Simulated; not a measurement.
## SrTiO₃: 6 runs along one coordinate

System: SrTiO₃ (P4mm, 5 atoms in the cell).
Method: DFT PBE, scalar-relativistic, plane waves, PAW, PAW set soft_1, no spin polarisation.

The 6 runs differ only in the geometry, by a strain of the cell at fixed fractional positions. Against run 3, the strain is εxx = −0.5 η, εyy = −0.5 η and εzz = η. The structure derives from an entry of the Crystallography Open Database.

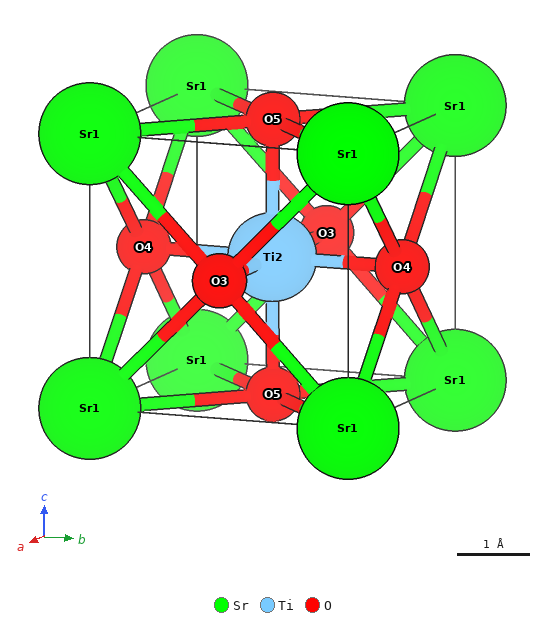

Figure 1. The structure of run 3 (ball-and-stick view of the cell of the calculation, seen slightly off an axis; atoms are numbered from 1 in the order of the input). An atom can appear more than once, as a periodic image.

## Input of run 3
```yaml
crystal:
  lattice:
    - [3.9364094381, 0.0, 0.0]
    - [0.0, 3.9364094381, 0.0]
    - [0.0, 0.0, 3.9364094381]
  atoms:
    - { symbol: Sr, position: [0.0006835254, 0.0, 0.0] }
    - { symbol: Ti, position: [0.5032269229, 0.5, 0.5] }
    - { symbol: O, position: [-0.0048775414, 0.5, 0.5] }
    - { symbol: O, position: [0.4957398015, 0.0, 0.5] }
    - { symbol: O, position: [0.4957398015, 0.5, 0.0] }
basis:
  ecutwfc: 520.0
kpoints:
  mp_grid: { grid: [8, 8, 8] }
hamiltonian:
  xc: pbe
  pseudopotentials: { kind: paw, paw: { folder: soft_1 } }
scf:
  occupations: { method: gaussian, width: 0.05 }
output:
  forces: true
  stress: true
  eigenvalues: true
```

Command:
```bash
dft run input.yaml --threads 2 --pin off --max-ram 4096MiB --backend cpu --events-out ev --progress --plain --runs-dir out
```

Run 4 differs from it as follows:
```diff
-    - [3.9364094381, 0.0, 0.0]
-    - [0.0, 3.9364094381, 0.0]
-    - [0.0, 0.0, 3.9364094381]
+    - [3.8905502681, 0.0, 0.0]
+    - [0.0, 3.8905502681, 0.0]
+    - [0.0, 0.0, 4.028127778]
```

## Results, with one run withheld

```tsv
run	strain parameter η (%)	free energy per atom, from the lowest run given (meV)	pressure (GPa)	gap on the mesh (eV)
1	−7.0000	72.22	3.84	1.78
2	−2.3300	6.89	0.47	1.81
3	0.0000	0.00	0.08	1.85
4	2.3300	?	?	?
5	4.6700	25.09	1.62	1.73
6	7.0000	54.86	3.51	1.68
```

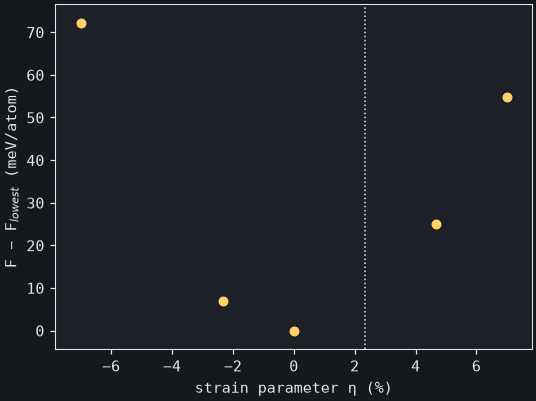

Figure 2. Free energy per atom of the runs given; the dotted line marks run 4.

Estimate the energy of run 4 from the others.

A cubic polynomial in the coordinate, fitted to the 5 runs given, misses them by at most 0.36 meV per atom. With x = η − 0.4680, it reads F = −0.107 + 1.1419 x + 1.2689 x² − 0.024126 x³ (meV per atom). At run 4 it gives 6.26 meV per atom, and the run itself gives 6.53. The fit has its minimum at η = 0.0237 %. The gap on the mesh lies between 1.68 eV (run 6) and 1.85 eV (run 3); run 4 has 1.79 eV. These are gaps of this functional on this mesh, which can miss the band edges; they aren't the measured gap.

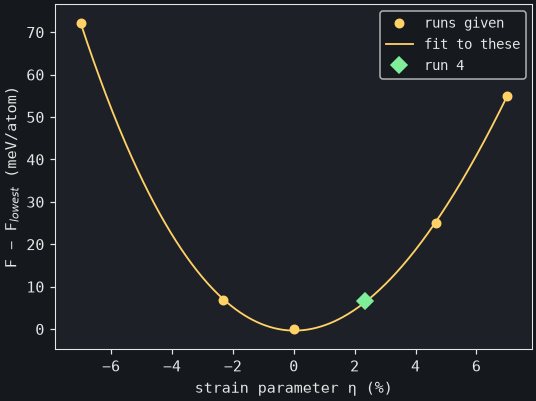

Figure 3. The fit and the withheld run.

## Output, shortened to warnings, some set-up lines, iterations and results (run 4)
```
Basis set: ecut = 520 eV, 1655 PW (Γ), exchange–correlation on 60×60×60 points (8 copies of the dense FFT grid, shifted against one another)
Symmetry: 4 space group operations
k-points: 125 of 512 (time reversal used)
Initial density: superposition of atomic densities (chi_scale 0.1, normalization cell, long waves kept (reshape's long-wave potential 0.00 eV rms))
[...]
SCF iter   1: F=—  HF=-7754.641657 eV  |F-HF|=—  |Δ(HF+E_count)|=         —  Δρ=4.94e-2  dr2=1.43e0  ethr=3.10e-3  ⟨swp⟩=7.7  Hψ=16364  notcnv=0
SCF iter   2: F=—  HF=-7754.529163 eV  |F-HF|=—  |Δ(HF+E_count)|=   1.12e-1  Δρ=2.83e-2  dr2=5.46e-1  ethr=3.10e-3  ⟨swp⟩=2.1  Hψ=4640  notcnv=0  defer=125
SCF iter   3: F=—  HF=-7754.489941 eV  |F-HF|=—  |Δ(HF+E_count)|=   3.92e-2  Δρ=6.64e-3  dr2=1.35e-2  ethr=1.37e-3  ⟨swp⟩=2.4  Hψ=6220  notcnv=0  defer=125
SCF iter   4: F=—  HF=-7754.494975 eV  |F-HF|=—  |Δ(HF+E_count)|=   5.03e-3  Δρ=2.50e-3  dr2=2.54e-3  ethr=3.38e-5  ⟨swp⟩=2.2  Hψ=5335  notcnv=0  defer=125
SCF iter   5: F=—  HF=-7754.496170 eV  |F-HF|=—  |Δ(HF+E_count)|=   1.20e-3  Δρ=4.57e-4  dr2=1.26e-4  ethr=6.36e-6  ⟨swp⟩=2.6  Hψ=5446  notcnv=0  defer=125
SCF iter   6: F=—  HF=-7754.496319 eV  |F-HF|=—  |Δ(HF+E_count)|=   1.49e-4  Δρ=1.10e-4  dr2=9.51e-6  ethr=3.15e-7  ⟨swp⟩=2.0  Hψ=5021  notcnv=0  defer=125
SCF iter   7: F=—  HF=-7754.496440 eV  |F-HF|=—  |Δ(HF+E_count)|=   1.21e-4  Δρ=3.15e-5  dr2=6.25e-7  ethr=2.38e-8  ⟨swp⟩=2.0  Hψ=5600  notcnv=0  defer=125
SCF iter   8: F=-7754.496440 eV  HF=-7754.496440 eV  |F-HF|=1.61e-8  |Δ(HF+E_count)|=   2.51e-7  Δρ=1.01e-5  dr2=4.85e-8  ethr=2.50e-10  ⟨swp⟩=12.1  Hψ=17017  notcnv=0
SCF 1 converged in 8 iterations: F = -7754.496440 eV  dr2 = 4.85e-8
SCF converged after 8 iterations
Free energy (F): -7754.496440 eV
Harris-Foulkes:  -7754.496440 eV  (|F-HF|=1.61e-8)
Internal energy: -7754.496440 eV  (E = F + TS)
E sigma→0 (E₀):  -7754.496440 eV
Fermi energy:    10.577952 eV
--- Per-component energies (eV) ---
  E_band       = -219.094128
  E_kinetic    = 1019.478102
  E_local      = -2487.634725  (includes V_loc(G=0)·N_el)
  E_nonlocal   = 446.994380
  E_hartree    = 861.787991
  E_xc         = -509.768168
  E_vxc        = -579.827677  (∫ρ·V_xc dr)
  E_paw        = -4217.689522  (= ΣΔE_a)
  E_vpaw       = -341.677684  (= ΣTr[D̂ρ^β])
  E_aug_tail   = 0.000595  (compensation charges beyond the density's cutoff)
  E_ewald      = -2867.665094
  E_smearing   = -0.000000  (= −TS)
  E_closure    = -0.000000  (closes the sum)
  Σ components = -7754.496440   (vs F -7754.496440, Δ=0.00e0)
--- Forces (eV/Å), atoms counted from 1 ---
  atom   1  Sr     0.01372952     0.00000000     0.00000000
  atom   2  Ti    -0.00470490     0.00000000    -0.00000000
  atom   3  O      0.02639483     0.00000000    -0.00000000
  atom   4  O     -0.03385186     0.00000000     0.00000000
  atom   5  O     -0.00157035     0.00000000     0.00000000
  max |Σ_I F_I| component: 2.76e-6 eV/Å
--- Stress (GPa, compression-positive) ---
        2.964059       0.000000       0.000000
        0.000000       2.783905       0.000000
        0.000000       0.000000      -4.332264
  P = ⅓ Tr σ = 0.4719 GPa (4.719 kbar)
```

Cost: 6 timed runs behind this (PBE single point; inputs of 5 atoms) needed 15 to 25 s of wall time each (median 24 s), on 2 threads of Arm Neoverse N1. The hosts were shared, so the times are rough. The program was a development build.
